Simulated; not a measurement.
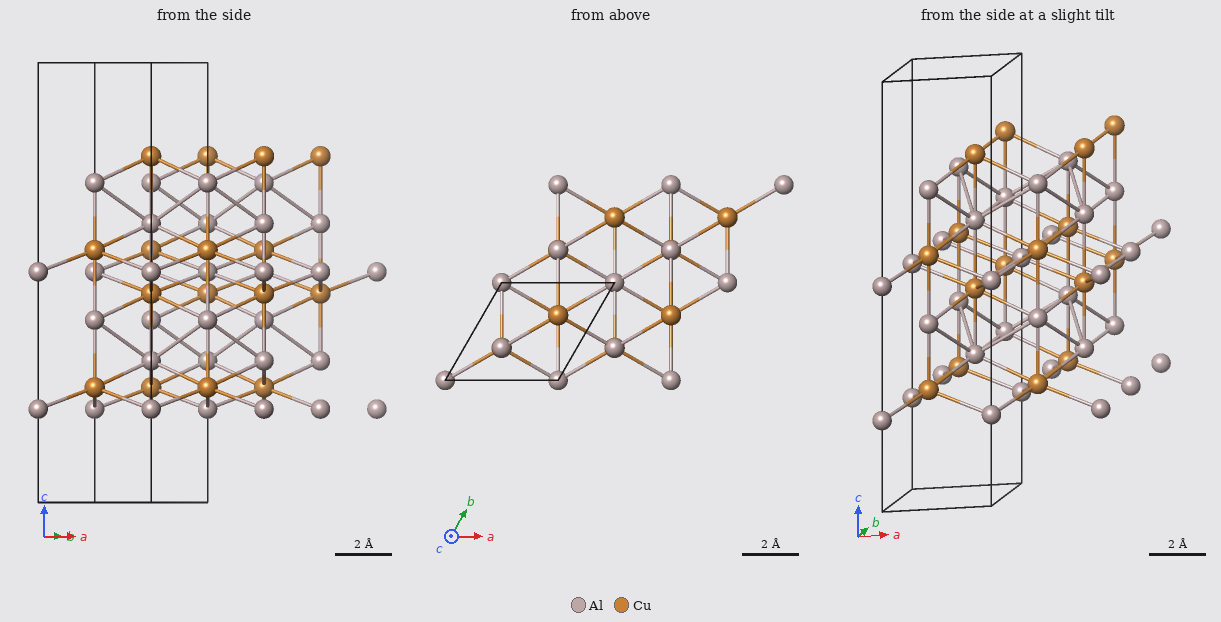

A ball-and-stick picture of a periodic slab, seen from the side, from above and from the side at a slight tilt. The surface normal points up in side views; the box is the simulation cell. 2×2 cells are drawn in the plane, with atoms at the edges repeated.

The cell holds 6 Al, 4 Cu.

### Which species face the vacuum on either side?

The top face ends in Cu, the bottom face in Al. The faces differ, so the slab can carry a dipole.

### Read the thickness off the scale bar.

About 9 Å from the lowest to the highest atom, with about 7 Å of vacuum to the next image.

### What is the stacking of atomic planes, top to bottom?

Ten planes: Cu / Al / Al / Cu / Al / Cu / Al / Al / Cu / Al.

Its origin is a structure listed in the Materials Project. The crystal was then opened or pressed together across a cut. It was run through an electronic-structure code as a DFT input.

At this level of theory the run's own cell isn't at rest (forces up to 0.8 eV/Å), so its distances can differ from those at equilibrium, the more so the softer the solid.

Run time: the PBEsol single point behind this (10 atoms in its input) took 30 s of wall time on 2 threads of Intel Xeon 6975P-C (Granite Rapids), with a peak memory of 1.1 GiB. The host was shared, so the time is rough. The program was a development build.
